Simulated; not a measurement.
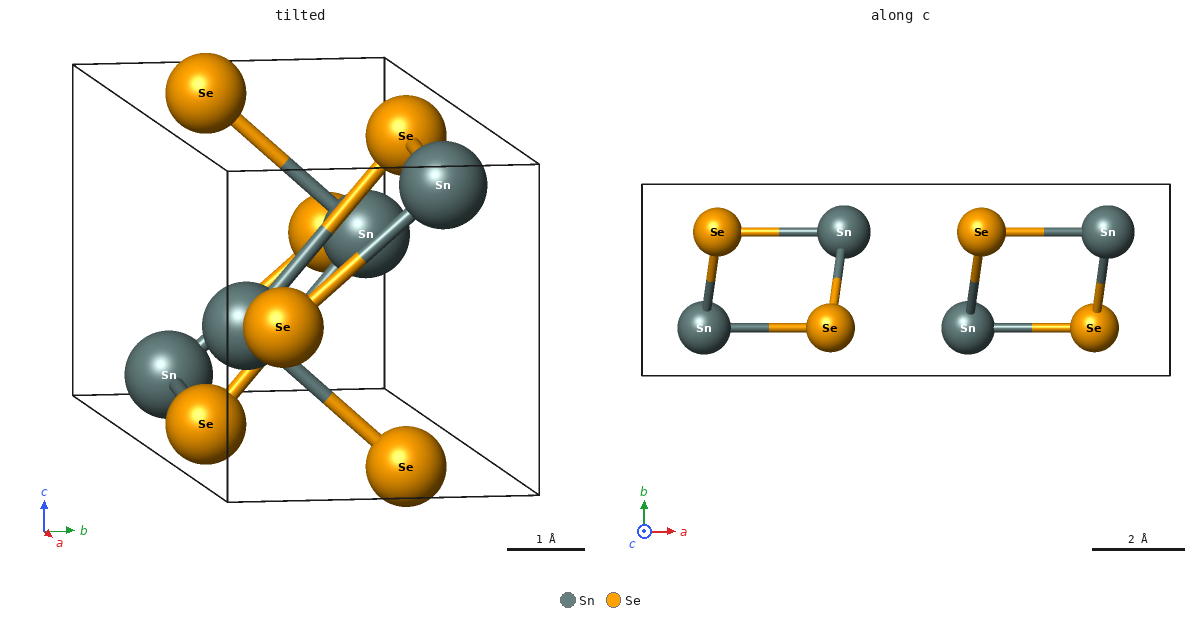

Ball-and-stick representation of a periodic structure, projected slightly off an axis and along the c axis. The parallelepiped is the conventional unit cell.

SnSe, space group Pnma (No. 62), a = 11.482 Å, b = 4.168 Å, c = 4.386 Å, α = 90.00°, β = 90.00°, γ = 90.00°. The model was built from a structure as deposited in the Crystallography Open Database. Earlier steps of the study may have refined or changed the cell and positions. It was run through an electronic-structure code as a DFT input.

This one geometry was computed with an electronic-structure code (DFT, plane waves, PAW) at three levels of theory: PBEsol, PBE+D3(BJ) and r2SCAN.

**Which level gives the highest pressure at this volume, and what does that say about its equilibrium volume?**

Highest: r2SCAN (1.2 GPa), which points to the largest equilibrium volume. Lowest, with the smallest volume: PBEsol (-0.8 GPa). Levels within 0.5 GPa of each other can't be told apart.

**How does the band gap change with the level of theory?**

PBEsol: a gap of 0.37 eV, indirect; PBE+D3(BJ): a gap of 0.44 eV, indirect; r2SCAN: a gap of 0.72 eV, indirect.

**Collect the results in a table.**

| level | cutoff (eV) | k-mesh of the run's cell | gap (eV) | pressure (GPa) |
| --- | --- | --- | --- | --- |
| PBEsol | 420 | 4×8×8 | 0.37 | -0.8 |
| PBE+D3(BJ) | 420 | 4×8×8 | 0.44 | 0.0 |
| r2SCAN | 500 | 4×8×8 | 0.72 | 1.2 |

Gaps are taken on the k-mesh, the band path or extra points of each run.

Wall-clock times with 8 atoms in the input: PBE+D3(BJ) single point, 2.9 min; PBEsol single point, 2.9 min; r2SCAN single point, 4.3 min. They ran on 2 threads of Intel Xeon Platinum 8175M (Skylake/Cascade Lake). Launch command: `dft run input.yaml --threads 2 --pin off --max-ram 5120MiB --backend cpu --events-out ev --progress --plain --runs-dir out`. This isn't a like-for-like benchmark. The hosts were shared, so the times are rough. The program was a development build.
